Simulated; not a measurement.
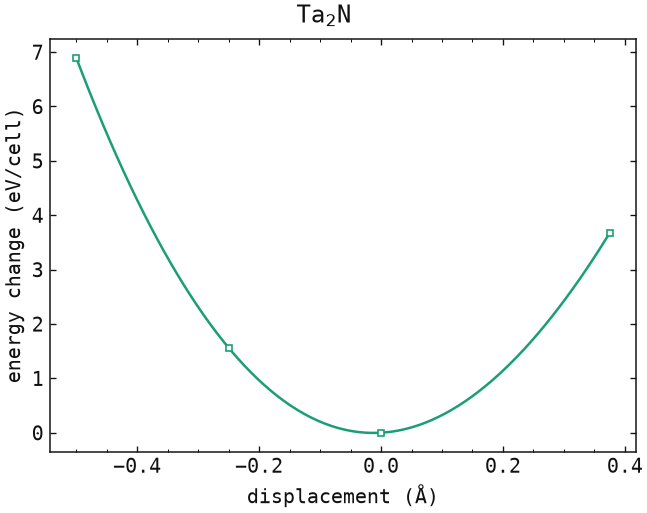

The picture above shows the energy change against displacement for Ta₂N, space group P-31m (No. 162).

The given structure:
```xyz
9
Lattice="5.2641 0.0000 0.0000 -2.6320 4.5588 0.0000 0.0000 0.0000 4.9126" Properties=species:S:1:pos:R:3 pbc="T T T"
Ta    1.7551    3.0399    3.6982
Ta   -0.8770    1.5190    3.6982
Ta    1.7540    0.0000    3.6982
Ta    0.8770    1.5190    1.2144
Ta    3.5090    3.0399    1.2144
Ta    3.5101    0.0000    1.2144
N     2.6320    1.5196    2.4563
N     0.0000    3.0392    2.4563
N     0.0000    0.0000    0.0000
```

How it was computed, with an electronic-structure code: all atoms of one element of a crystal moved along a line, all else fixed, by plane-wave density functional theory with PAW datasets, free energies less that of the undisturbed cell, pressure positive in compression; scalar-relativistic. Level: PBEsol, no spin polarisation.

| setting | value |
| --- | --- |
| wave cutoff | 420 eV |
| k mesh | 12×12×8 |
| occupations | Gaussian |
| smearing width | 0.15 eV |
| k shift | (0, 0, 0) (mesh steps) |
| start | relaxed |
| moved element | Ta |
| direction | (0.4111, 0.712, 0.5693) (Cartesian unit vector) |

From this curve and the settings, what does the calculation give for the force along the direction (sum over moved atoms) and pressure at the same points?

The force along the direction (sum over moved atoms) falls from 31.0 eV/Å at displacement −0.500 Å to −21.0 eV/Å at 0.375 Å, and changes sign near 0.00 Å. The pressure goes from 27.9 GPa at displacement −0.500 Å to 15.5 GPa at 0.375 Å, not monotonically, with a low of 0.0 GPa at 0.000 Å.

| displacement (Å) | force along the direction (sum over moved atoms) (eV/Å) | pressure (GPa) |
| --- | --- | --- |
| −0.500 | 31.0 | 27.9 |
| −0.250 | 13.0 | 6.8 |
| 0.000 | 0.0 | 0.0 |
| 0.375 | −21.0 | 15.5 |

Note: atoms far too close at some points of the scan; no spin polarisation, a magnetic state may lie lower.

Cost: 4 of the runs behind this (PBEsol single point; inputs of 9 atoms) took 18 to 82 s of wall time each, on 2 threads of AMD EPYC 7R32 (Zen 2) or Intel Xeon Platinum 8488C (Sapphire Rapids). Launch command: `dft run input.yaml --threads 2 --pin off --max-ram 5120MiB --backend cpu --events-out ev --progress --plain --runs-dir out`. The hosts were shared, so the times are rough. The program was a development build.
